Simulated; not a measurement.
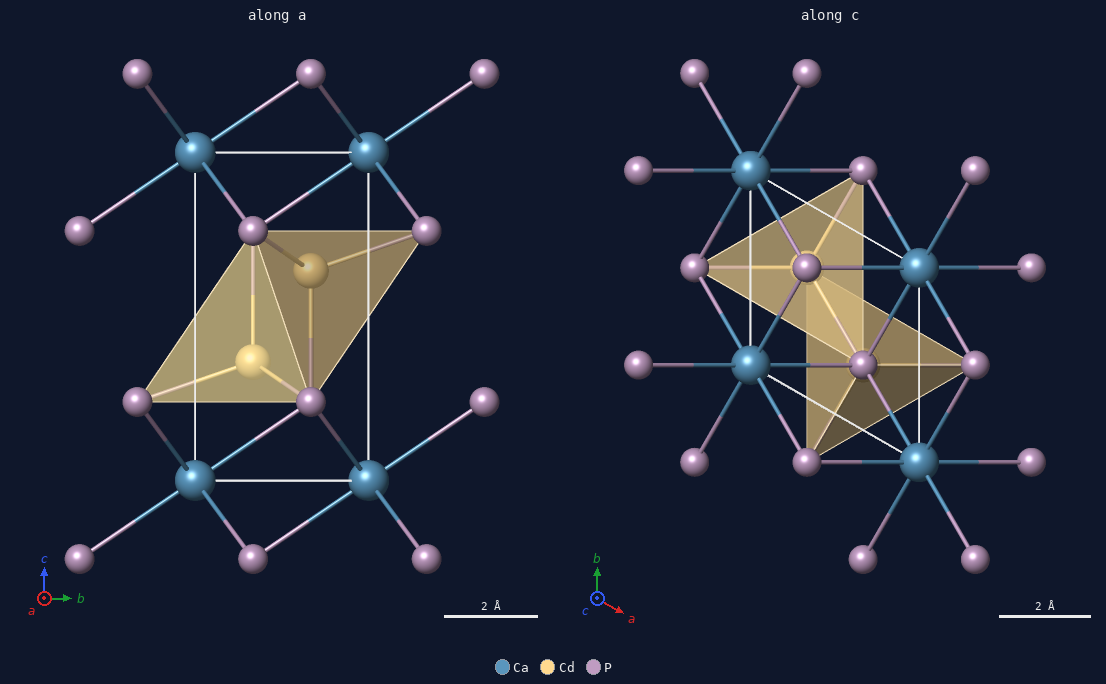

We look at a polyhedral model of the crystal along the a axis and along the c axis. The wireframe shows the conventional unit cell. Some neighbours outside the box are added.

CaCd2P2, space group P-3m1 (No. 164), a = 4.31 Å, b = 4.31 Å, c = 7.06 Å, α = 90.00°, β = 90.00°, γ = 120.00°.

Run with DFT PBE, spin-orbit coupling, plane waves, PAW and these settings: a basis cut at 420 eV, 9×9×4 k-points, Gaussian smearing of 0.02 eV, no moments seeded, so the run stays non-magnetic, spinor wavefunctions.

What does the calculation say: metal or gapped?

Answer. A semiconductor at this level, with a gap of 0.80 eV on the k-mesh (the true edges may lie between mesh points, so the gap can be somewhat smaller).

Origin of the cell: a structure as deposited in the Crystallography Open Database. Earlier steps of the study may have refined or changed the cell and positions. It was run through an electronic-structure code as a DFT input.

The run behind this (5 atoms in its input, 3 SCF iterations) took 2.1 min of wall time on one thread of Arm Neoverse V1. Command: `dft run input.yaml --threads 1 --pin off --max-ram 2560MiB --backend cpu --events-out ev --progress --plain --runs-dir out`. The host was shared with other jobs. The program was a development build.
